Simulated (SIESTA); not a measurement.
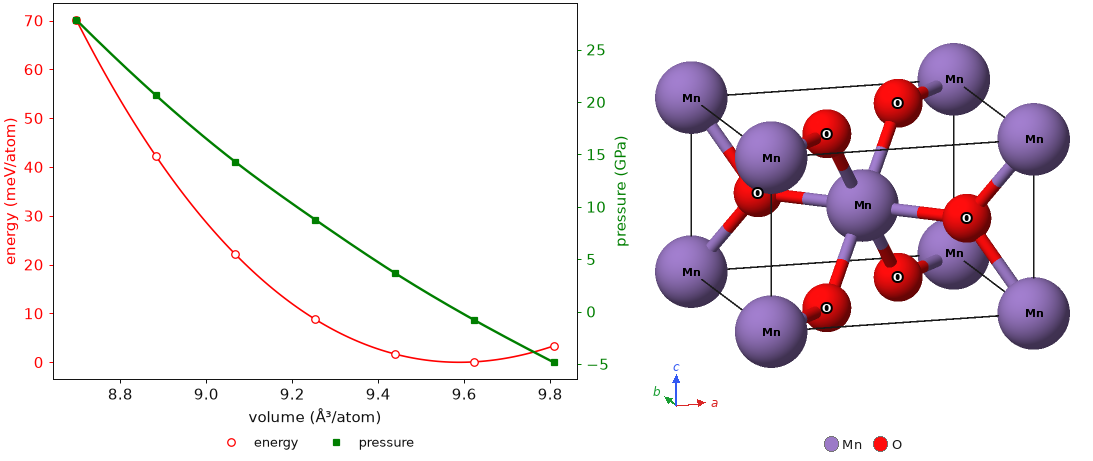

Method: DFT in numerical atomic orbitals with pseudopotentials, collinear spins; energies at scaled volumes of the given cell, shape and fractions fixed, counted from the fit's minimum, third-order Birch-Murnaghan fit (SIESTA 5.4.2). Level: PBE, collinear spin.

k mesh 6×6×9; occupations Fermi–Dirac; smearing width 0.05 eV; potentials PseudoDojo 0.4 standard, converted to PSML, two zetas on semicore shells; program settings basis DZP, mesh cutoff 800 Ry.

Cell as given: a = 4.400 Å, b = 4.400 Å, c = 2.867 Å, α = 90.00°, β = 90.00°, γ = 90.00°; 6 atoms.

**Figure.** Energy and pressure against volume for MnO₂, space group P4_2/mnm (No. 136). The conventional cell is drawn beside the plot.

A third-order Birch–Murnaghan fit gives V0 = 9.59 Å³/atom, B0 = 224 GPa and B′ = 4.9. The energy is 70.12 meV/atom at volume 8.6977 Å³/atom and 3.35 meV/atom at 9.8080 Å³/atom; the lowest computed point is at volume 9.6230 Å³/atom (0.07 meV/atom), and no other minimum shows. The pressure falls from 27.83 GPa at volume 8.6977 Å³/atom to −4.83 GPa at 9.8080 Å³/atom, and changes sign near 9.59 Å³/atom.

Caveats: mulliken charges of long orbitals; short basis over semicore shells; shape and atomic fractions are frozen while scaling, which makes layered, chain and framework solids too stiff.

The PBE equation of state behind this (6 atoms in its input) took 20 min (wall time) on one thread of Arm Neoverse V2. The host was shared, so the time is rough.
